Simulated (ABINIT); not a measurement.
## Run report: KTaO3, effective mass calculation (part 1 of 3)

System: KTaO3 (5 atoms in the cell).
Method: Kohn-Sham DFT of a periodic cell, PBE, PseudoDojo NC SR PBE v0.4.1 standard, no spin polarisation (ABINIT 10.8.3).

The structure derives from an entry of the Crystallography Open Database.

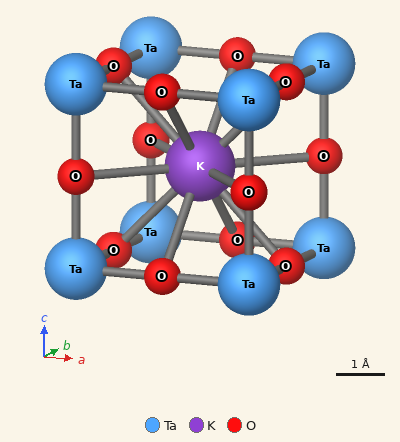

The structure (ball-and-stick view of the cell of the calculation, seen slightly off an axis). An atom can appear more than once, as a periodic image.

Summary:

| quantity | value |
| --- | --- |
| outcome | converged |
| space group (tolerance 0.01 Å) | Pm-3m (221) |
| electrons treated | 40 |
| free energy | −3946.2131 eV |
| Fermi energy | 5.565 eV |
| pressure | 3.10 GPa |
| largest force (length of the vector) | under 0.001 eV/Å |
| hardware | 1 thread of Arm Neoverse V1, 112 GiB of memory available, shared host |

Remarks:

Points of doubt noted for this run: cutoff too low for stress; mesh point may not be the band extremum. Spin–orbit coupling is left out, which matters for Ta.

The input:
```
ndtset 3

pp_dirpath "./"
pseudos "Ta.upf, K.upf, O.upf"

acell 3.9883 3.9883 3.9883 Angstrom
rprim
     1.0000000000     0.0000000000     0.0000000000
     0.0000000000     1.0000000000     0.0000000000
     0.0000000000     0.0000000000     1.0000000000
ntypat 3
znucl 73 19 8
natom 5
typat 1 2 3 3 3
xred
            0.0            0.0            0.0
            1/2            1/2            1/2
            0.0            0.0            1/2
            0.0            1/2            0.0
            1/2            0.0            0.0

ecut 952.398519 eV

ixc 11

occopt 1

nstep 80
diemac 6.0

iomode 3
prteig 0
prtebands 0

kptopt1 1
ngkpt1 5 5 5
nshiftk1 1
shiftk1 0.0 0.0 0.0
nband1 20
tolvrs1 1.0e-14
prtden1 1
prtwf1 0

kptopt2 0
nkpt2 2
kpt2
  0.4000000000 0.4000000000 0.4000000000
  0.0 0.0 0.0
istwfk2 2*1
nband2 28
getden2 1
kptopt3 0
nkpt3 2
kpt3
  0.4000000000 0.4000000000 0.4000000000
  0.0 0.0 0.0
istwfk3 2*1
nband3 28
getden3 1

iscf2 -2
nbdbuf2 2
tolwfr2 1.0e-20
nstep2 200

iscf3 -3
getwfk3 2
rfelfd3 2
rfdir3 1 1 1
nqpt3 1
qpt3 0.0 0.0 0.0
tolwfr3 1.0e-20
nbdbuf3 2
nstep3 200
efmas3 1
efmas_bands3 20 20 21 23
efmas_calc_dirs3 1
efmas_n_dirs3 5
efmas_dirs3
  1 0 0
  0 1 0
  0 0 1
  1 1 0
  1 1 1
efmas_ntheta3 60
prtwf3 0
prtden3 0
prtpot3 0
```

Run as:
```bash
abinit run.abi > log 2>&1
```

Log:
```
.Version 10.8.3 of ABINIT
 DATASET    1 : space group Pm -3 m (#221); Bravais cP (primitive cubic)
================================================================================
 Values of the parameters that define the memory need for DATASET  1.
     intxc =       0    ionmov =       0      iscf =       7    lmnmax =       8
     lnmax =       8     mgfft =      45  mpssoang =       4    mqgrid =    3001
     natom =       5  nloc_mem =       1    nspden =       1   nspinor =       1
    nsppol =       1      nsym =      48    n1xccc =    2501    ntypat =       3
    occopt =       1   xclevel =       2
       mpw =        4248          nfft =       91125          nkpt =          10
================================================================================
================================================================================

 DATASET    2 : space group Pm -3 m (#221); Bravais cP (primitive cubic)
================================================================================
 Values of the parameters that define the memory need for DATASET  2.
     intxc =       0    ionmov =       0      iscf =      -2    lmnmax =       8
     lnmax =       8     mgfft =      45  mpssoang =       4    mqgrid =    3001
     natom =       5  nloc_mem =       1    nspden =       1   nspinor =       1
    nsppol =       1      nsym =      48    n1xccc =    2501    ntypat =       3
    occopt =       1   xclevel =       2
       mpw =        4236          nfft =       91125          nkpt =           2
================================================================================
================================================================================

 DATASET    3 : space group Pm -3 m (#221); Bravais cP (primitive cubic)
================================================================================
 Values of the parameters that define the memory need for DATASET  3 (RF).
     intxc =       0      iscf =      -3    lmnmax =      32     lnmax =       8
     mgfft =      45  mpssoang =       4    mqgrid =    3001     natom =       5
  nloc_mem =       1    nspden =       1   nspinor =       1    nsppol =       1
      nsym =      48    n1xccc =    2501    ntypat =       3    occopt =       1
   xclevel =       2
      nfft =       91125          nkpt =           2
================================================================================
================================================================================

--------------------------------------------------------------------------------
------------- Echo of variables that govern the present computation ------------
--------------------------------------------------------------------------------
 -outvars: echo values of preprocessed input variables --------
            acell      7.5367947080E+00  7.5367947080E+00  7.5367947080E+00 Bohr
              amu      1.80947900E+02  3.90983000E+01  1.59994000E+01
           diemac      6.00000000E+00
             ecut      3.50000000E+01 Hartree
           getden1          0
           getden2          1
           getden3          1
           getwfk1          0
           getwfk2          0
           getwfk3          2
             iscf1          7
             iscf2         -2
             iscf3         -3
              ixc          11
           jdtset        1    2    3
           kptopt1          1
           kptopt2          0
           kptopt3          0
         kptrlatt        5    0    0      0    5    0      0    0    5
          kptrlen1     3.76839735E+01
          kptrlen2     3.00000000E+01
          kptrlen3     3.00000000E+01
            natom           5
            nband1         20
            nband2         28
            nband3         28
           nbdbuf1          0
           nbdbuf2          2
           nbdbuf3          2
           ndtset           3
            ngfft          45      45      45
             nkpt1         10
             nkpt2          2
             nkpt3          2
             nqpt1          0
             nqpt2          0
             nqpt3          1
            nstep1         80
            nstep2        200
            nstep3        200
             nsym          48
           ntypat           3
        optdriver1          0
        optdriver2          0
        optdriver3          1
           prtden1          1
           prtden2          1
           prtden3          0
        prtebands           0
           prteig           0
            prtwf1          0
            prtwf2          1
            prtwf3          0
           rfelfd1          0
           rfelfd2          0
           rfelfd3          2
           shiftk1     0.00000000E+00  0.00000000E+00  0.00000000E+00
           shiftk2     5.00000000E-01  5.00000000E-01  5.00000000E-01
           shiftk3     5.00000000E-01  5.00000000E-01  5.00000000E-01
          spgroup         221
           tolvrs1     1.00000000E-14
           tolvrs2     0.00000000E+00
           tolvrs3     0.00000000E+00
           tolwfr1     0.00000000E+00
           tolwfr2     1.00000000E-20
           tolwfr3     1.00000000E-20
            typat      1  2  3  3  3
           useylm1          0
           useylm2          0
           useylm3          1
           xangst      0.0000000000E+00  0.0000000000E+00  0.0000000000E+00
                       1.9941500000E+00  1.9941500000E+00  1.9941500000E+00
                       0.0000000000E+00  0.0000000000E+00  1.9941500000E+00
                       0.0000000000E+00  1.9941500000E+00  0.0000000000E+00
                       1.9941500000E+00  0.0000000000E+00  0.0000000000E+00
            xcart      0.0000000000E+00  0.0000000000E+00  0.0000000000E+00
                       3.7683973540E+00  3.7683973540E+00  3.7683973540E+00
                       0.0000000000E+00  0.0000000000E+00  3.7683973540E+00
                       0.0000000000E+00  3.7683973540E+00  0.0000000000E+00
                       3.7683973540E+00  0.0000000000E+00  0.0000000000E+00
             xred      0.0000000000E+00  0.0000000000E+00  0.0000000000E+00
                       5.0000000000E-01  5.0000000000E-01  5.0000000000E-01
                       0.0000000000E+00  0.0000000000E+00  5.0000000000E-01
                       0.0000000000E+00  5.0000000000E-01  0.0000000000E+00
                       5.0000000000E-01  0.0000000000E+00  0.0000000000E+00
            znucl       73.00000   19.00000    8.00000

================================================================================

 chkinp: Checking input parameters for consistency, jdtset=   1.

 chkinp: Checking input parameters for consistency, jdtset=   2.

 chkinp: Checking input parameters for consistency, jdtset=   3.

================================================================================
== DATASET  1 ==================================================================

--- !DatasetInfo
iteration_state: {dtset: 1, }
dimensions: {natom: 5, nkpt: 10, mband: 20, nsppol: 1, nspinor: 1, nspden: 1, mpw: 4248, }
cutoff_energies: {ecut:  35.0, pawecutdg:  -1.0, }
electrons: {nelect:   4.00000000E+01, charge:   0.00000000E+00, occopt:   1.00000000E+00, tsmear:   1.00000000E-02, }
meta: {optdriver: 0, ionmov: 0, optcell: 0, iscf: 7, paral_kgb: 0, }
...

 Exchange-correlation functional for the present dataset will be:
  GGA: Perdew-Burke-Ernzerhof functional - ixc=11
  J.P.Perdew, K.Burke, M.Ernzerhof, PRL 77, 3865 (1996)

 Real(R)+Recip(G) space primitive vectors, cartesian coordinates (Bohr,Bohr^-1):
 R(1)=  7.5367947  0.0000000  0.0000000  G(1)=  0.1326824  0.0000000  0.0000000
 R(2)=  0.0000000  7.5367947  0.0000000  G(2)=  0.0000000  0.1326824  0.0000000
 R(3)=  0.0000000  0.0000000  7.5367947  G(3)=  0.0000000  0.0000000  0.1326824
 Unit cell volume ucvol=  4.2811462E+02 bohr^3
 Angles (23,13,12)=  9.00000000E+01  9.00000000E+01  9.00000000E+01 degrees

 getcut: wavevector=  0.0000  0.0000  0.0000  ngfft=  45  45  45
         ecut(hartree)=     35.000   => boxcut(ratio)=   2.19213

--- Pseudopotential description ------------------------------------------------
- pspini: atom type   1  psp file is ./Ta.upf
  73.00000  13.00000  171031                  znucl, zion, pspdat
12 -101130 3 -1 1450                          pspcod,pspxc,lmax,lloc,mmax
     nproj     2     2     2     2

- pspini: atom type   2  psp file is ./K.upf
  19.00000   9.00000  171031                  znucl, zion, pspdat
12 -101130 2 -1 2222                          pspcod,pspxc,lmax,lloc,mmax
     nproj     2     2     2     0

- pspini: atom type   3  psp file is ./O.upf
   8.00000   6.00000  171031                  znucl, zion, pspdat
12 -101130 2 -1 936                           pspcod,pspxc,lmax,lloc,mmax
     nproj     2     2     1     0

   1.94786602E+03                                ecore*ucvol(ha*bohr**3)
--------------------------------------------------------------------------------

================================================================================

--- !BeginCycle
iteration_state: {dtset: 1, }
solver: {iscf: 7, nstep: 80, nline: 4, wfoptalg: 0, }
tolerances: {tolvrs: 1.00E-14, }
...

     iter   Etot(hartree)      deltaE(h)  residm     vres2
 ETOT  1  -144.56136505939    -1.446E+02 2.520E-01 1.186E+03
 ETOT  2  -144.15438500573     4.070E-01 5.855E-03 2.753E+03
 ETOT  3  -144.99277451349    -8.384E-01 9.633E-03 1.145E+02
 ETOT  4  -145.01424863042    -2.147E-02 2.584E-02 2.780E+01
 ETOT  5  -145.02059605587    -6.347E-03 7.763E-04 2.033E-01
 ETOT  6  -145.02065333342    -5.728E-05 3.758E-05 2.205E-02
 ETOT  7  -145.02065746811    -4.135E-06 1.058E-05 3.151E-03
 ETOT  8  -145.02065835721    -8.891E-07 6.113E-07 1.240E-05
 ETOT  9  -145.02065837017    -1.296E-08 1.785E-07 3.114E-07
 ETOT 10  -145.02065837155    -1.376E-09 1.068E-08 5.094E-08
 ETOT 11  -145.02065837174    -1.967E-10 3.339E-09 5.915E-09
 ETOT 12  -145.02065837177    -2.211E-11 2.040E-10 5.355E-11
 ETOT 13  -145.02065837177     1.990E-13 6.495E-11 2.025E-11
 ETOT 14  -145.02065837177    -4.150E-12 3.795E-12 3.831E-13
 ETOT 15  -145.02065837177    -1.563E-12 1.089E-12 4.521E-14
 ETOT 16  -145.02065837177     1.137E-12 5.819E-14 2.271E-15

 At SCF step   16       vres2   =  2.27E-15 < tolvrs=  1.00E-14 =>converged.

 Cartesian components of stress tensor (hartree/bohr^3)
  sigma(1 1)= -1.05205894E-04  sigma(3 2)=  0.00000000E+00
  sigma(2 2)= -1.05205894E-04  sigma(3 1)=  0.00000000E+00
  sigma(3 3)= -1.05205894E-04  sigma(2 1)=  0.00000000E+00

--- !ResultsGS
iteration_state: {dtset: 1, }
comment   : Summary of ground state results
lattice_vectors:
- [  7.5367947,   0.0000000,   0.0000000, ]
- [  0.0000000,   7.5367947,   0.0000000, ]
- [  0.0000000,   0.0000000,   7.5367947, ]
lattice_lengths: [   7.53679,    7.53679,    7.53679, ]
lattice_angles: [ 90.000,  90.000,  90.000, ] # degrees, (23, 13, 12)
lattice_volume:   4.2811462E+02
convergence: {deltae:  1.137E-12, res2:  2.271E-15, residm:  5.819E-14, diffor: null, }
etotal    :  -1.45020658E+02
entropy   :   0.00000000E+00
fermie    :   2.04503347E-01
cartesian_stress_tensor: # hartree/bohr^3
- [ -1.05205894E-04,   0.00000000E+00,   0.00000000E+00, ]
- [  0.00000000E+00,  -1.05205894E-04,   0.00000000E+00, ]
- [  0.00000000E+00,   0.00000000E+00,  -1.05205894E-04, ]
pressure_GPa:   3.0953E+00
xred      :
- [  0.0000E+00,   0.0000E+00,   0.0000E+00, Ta]
- [  5.0000E-01,   5.0000E-01,   5.0000E-01,  K]
- [  0.0000E+00,   0.0000E+00,   5.0000E-01,  O]
- [  0.0000E+00,   5.0000E-01,   0.0000E+00,  O]
- [  5.0000E-01,   0.0000E+00,   0.0000E+00,  O]
cartesian_forces: # hartree/bohr
- [ -0.00000000E+00,  -0.00000000E+00,  -0.00000000E+00, ]
- [ -0.00000000E+00,  -0.00000000E+00,  -0.00000000E+00, ]
- [ -0.00000000E+00,  -0.00000000E+00,  -0.00000000E+00, ]
- [ -0.00000000E+00,  -0.00000000E+00,  -0.00000000E+00, ]
- [ -0.00000000E+00,  -0.00000000E+00,  -0.00000000E+00, ]
force_length_stats: {min:   0.00000000E+00, max:   0.00000000E+00, mean:   0.00000000E+00, }
...

 Integrated electronic density in atomic spheres:
```
